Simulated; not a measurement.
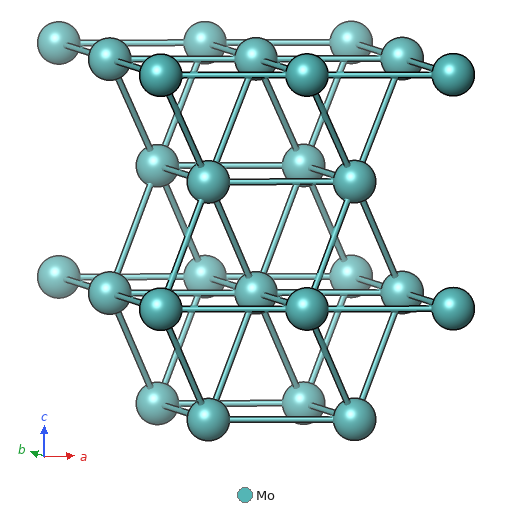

System: Zn on a slab of content Mo. The picture shows the clean slab (repeated in the plane, vacuum cut away).

Starting cell:
```yaml
crystal:
  lattice:
    - [5.42170, 0.00000, 0.00000]
    - [-1.80720, 5.11160, 0.00000]
    - [0.00000, 0.00000, 23.64020]
  atoms:
    - { symbol: Mo, position: [0.25000, 0.25000, 0.35956] }
    - { symbol: Mo, position: [0.25000, 0.75000, 0.35956] }
    - { symbol: Mo, position: [0.75000, 0.25000, 0.35956] }
    - { symbol: Mo, position: [0.75000, 0.75000, 0.35956] }
    - { symbol: Mo, position: [0.50000, 0.50000, 0.45319] }
    - { symbol: Mo, position: [0.50000, 0.00000, 0.45319] }
    - { symbol: Mo, position: [0.00000, 0.50000, 0.45319] }
    - { symbol: Mo, position: [0.00000, 0.00000, 0.45319] }
    - { symbol: Mo, position: [0.75000, 0.75000, 0.54726] }
    - { symbol: Mo, position: [0.75000, 0.25000, 0.54726] }
    - { symbol: Mo, position: [0.25000, 0.75000, 0.54726] }
    - { symbol: Mo, position: [0.25000, 0.25000, 0.54726] }
    - { symbol: Mo, position: [0.00000, 0.00000, 0.63791] }
    - { symbol: Mo, position: [0.00000, 0.50000, 0.63791] }
    - { symbol: Mo, position: [0.50000, 0.00000, 0.63791] }
    - { symbol: Mo, position: [0.50000, 0.50000, 0.63791] }
```

One of the inputs:
```
crystal:
  lattice:
    - [5.421694613, 0.0, 0.0]
    - [-1.8072315377, 5.1116227018, 0.0]
    - [0.0, 0.0, 25.6401926715]
  atoms:
    - { symbol: Mo, position: [0.25, 0.25, 0.3315107694] }
    - { symbol: Mo, position: [0.25, 0.75, 0.3315107694] }
    - { symbol: Mo, position: [0.75, 0.25, 0.3315107694] }
    - { symbol: Mo, position: [0.75, 0.75, 0.3315107694] }
    - { symbol: Mo, position: [0.5, 0.5, 0.4178360785] }
    - { symbol: Mo, position: [0.5, 0.0, 0.4178360785] }
    - { symbol: Mo, position: [0.0, 0.5, 0.4178360785] }
    - { symbol: Mo, position: [0.0, 0.0, 0.4178360785] }
    - { symbol: Mo, position: [0.75, 0.75, 0.5045741569] }
    - { symbol: Mo, position: [0.75, 0.25, 0.5045741569] }
    - { symbol: Mo, position: [0.25, 0.75, 0.5045741569] }
    - { symbol: Mo, position: [0.25, 0.25, 0.5045741569] }
    - { symbol: Mo, position: [0.0, 0.0, 0.5881518156] }
    - { symbol: Mo, position: [0.0, 0.5, 0.5881518156] }
    - { symbol: Mo, position: [0.5, 0.0, 0.5881518156] }
    - { symbol: Mo, position: [0.5, 0.5, 0.5881518156] }
    - { symbol: Zn, position: [0.0, 0.0, 0.6957953125] }
basis:
  ecutwfc: 420
kpoints:
  mp_grid: { grid: [6, 6, 1] }
hamiltonian:
  xc: pbe
  dispersion: d3bj
scf:
  occupations: { method: gaussian, width: 0.1 }
output:
  forces: true
  eigenvalues: true
  write_density: true
  write_potential: true
  elf: true
  volumetric_format: npy
relax:
  adjacent_minimum: "off"
  f_tol: 0.03
  max_steps: 70
  constraints: [{ sites: [0, 1, 2, 3, 4, 5, 6, 7] }]
efield:
  axis: 3
  dipole_correction: true
  ramp_width: 0.04
```

Command:
```bash
dft run input.yaml --threads 2 --pin off --max-ram 5120MiB --backend cpu --events-out ev --progress --plain --runs-dir out
```

Calculation: adsorption at several starting sites on a slab cut from the named crystal, one adsorbate a surface cell, the lower planes held, the adsorption energy counts from the clean slab and the free, spin-polarised adsorbate, negative where bound, plane waves with PAW datasets, Γ-centred k mesh. Level: PBE with D3(BJ), no spin polarisation.

- crystal formula: Mo
- crystal space group number: 229
- Miller index h: 1
- Miller index k: 1
- Miller index l: 0
- top plane: Mo
- bottom plane: Mo
- planes: 4
- surface cell: (2, 2)
- slab thickness as cut: 6.64 Å
- vacuum: 17 Å
- surface area: 27.71 Å²
- wave cutoff: 420 eV
- k mesh: 6×6×1
- occupations: Gaussian
- smearing width: 0.1 eV
- boundary: dipole corrected
- adsorbate: Zn

Sites are named by a rule of distances and placed in fractions of the cell vectors a and b; the slab's top layers relax too; key: 1 = top site at (0.00, 0.00); 2 = hollow site at (0.17, 0.83).

Describe the result: the adsorption energy of each starting site.

The adsorbate slid sideways from no. 2 (by 0.7 Å). Among these starts the lowest is no. 2, at −1.782 eV; no. 1 is 0.500 eV higher.

| starting site | adsorption energy (eV) | height over highest slab atom (Å) | lateral move (Å) | dipole change (e Å) |
| --- | --- | --- | --- | --- |
| no. 1 | −1.282 | 2.488 | 0.00 | 0.158 |
| no. 2 | −1.782 | 1.993 | 0.72 | 0.084 |

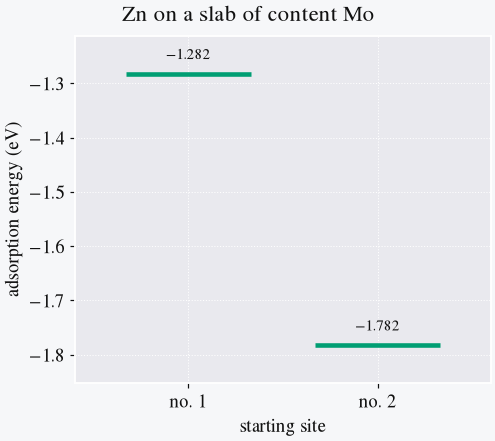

Keep in mind: xc potential rough in thin density.

Timing: 3 timed runs behind this (PBE+D3(BJ) relaxation; inputs of 16 to 17 atoms) needed 5.4 to 10 min of wall time each, on 2 threads of AMD EPYC 7R43 (Zen 3) or Intel Xeon Platinum 8259CL (Skylake/Cascade Lake). The hosts were shared with other jobs. The program was a development build.
